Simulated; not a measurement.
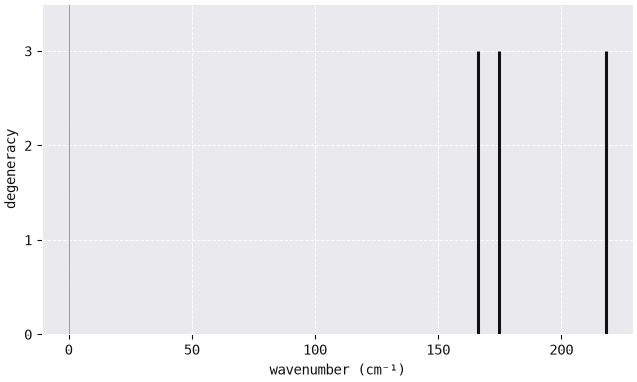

Caption: Zone-centre optical phonon frequencies (the three acoustic modes are left out) for TiRh₃, space group Pm-3m (No. 221).

No frequency is imaginary, so the structure is stable to these displacements (zone-boundary modes weren't tested here). The highest mode lies at 218.3 cm⁻¹. The optical modes lie at 166.2 (×3), 174.7 (×3), 218.3 (×3) cm⁻¹.

Calculation: harmonic phonon frequencies at the zone centre with atoms at rest in the given cell, without the long-range term of polar modes, the three translations left out, imaginary frequencies are negative; plane waves with PAW datasets, Γ-centred k mesh. Level: LDA, no spin polarisation.

```
                            setting            value
                        wave cutoff           420 eV
                             k mesh         12×12×12
                        occupations      Fermi–Dirac
                     smearing width          0.15 eV
volume relative to the relaxed cell             1.02
                      phonon method  linear response
```

Starting cell:
```cif
data_structure
_symmetry_space_group_name_H-M 'P 1'
_symmetry_Int_Tables_number 1
_cell_length_a 3.7979
_cell_length_b 3.7979
_cell_length_c 3.7979
_cell_angle_alpha 90.000
_cell_angle_beta 90.000
_cell_angle_gamma 90.000
_cell_volume 54.78
loop_
_atom_site_label
_atom_site_type_symbol
_atom_site_fract_x
_atom_site_fract_y
_atom_site_fract_z
_atom_site_occupancy
Ti1 Ti 0.00000 0.00000 0.00000 1
Rh1 Rh 0.00000 0.50000 0.50000 1
Rh2 Rh 0.50000 0.00000 0.50000 1
Rh3 Rh 0.50000 0.50000 0.00000 1
```

Keep in mind: metal sensitive to the k mesh.

Run time: the LDA phonon run behind this needed 4.8 min of wall time on one thread of Arm Neoverse V2, with a peak memory of 2.1 GiB. Command: `dft run input.yaml --threads 1 --pin off --max-ram 3072MiB --backend cpu --events-out ev --progress --plain --runs-dir out`. The host was shared, so the time is rough. The program was a development build.
